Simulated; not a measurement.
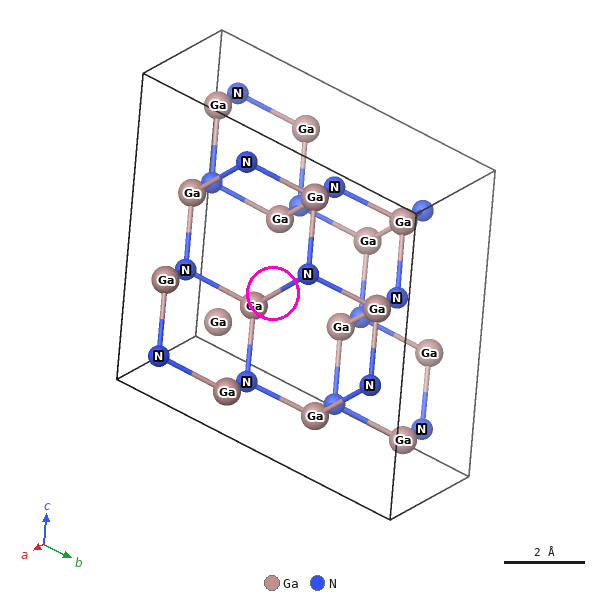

A ball-and-stick rendering, viewed slightly off an axis. The edges of the supercell are marked. The host is GaN, in a cell of 32 sites, and the cell is neutral. A ring marks the defect's site.

### Which defect is modelled here, and what are its neighbours?

A nitrogen vacancy. Around the empty site lie four Ga at about 1.9 Å.

Run with an electronic-structure code, DFT PBE, scalar-relativistic, plane waves, PAW and these settings: a kinetic-energy cutoff of 420 eV, a 2×2×2 grid in reciprocal space, Gaussian smearing of 0.01 eV, collinear spins.

### Does the defective cell carry a moment?

No net moment in this solution; with an odd number of electrons that comes from partly filled bands.

The atoms were relaxed in the host's cell with the program, DFT PBE, scalar-relativistic, plane waves, PAW.

Cost: the PBE relaxation behind this (31 atoms in its input) needed 97 s on 4 threads of Arm Neoverse V1, with a peak memory of 1.6 GiB. The machine was shared, and the program was a development build.
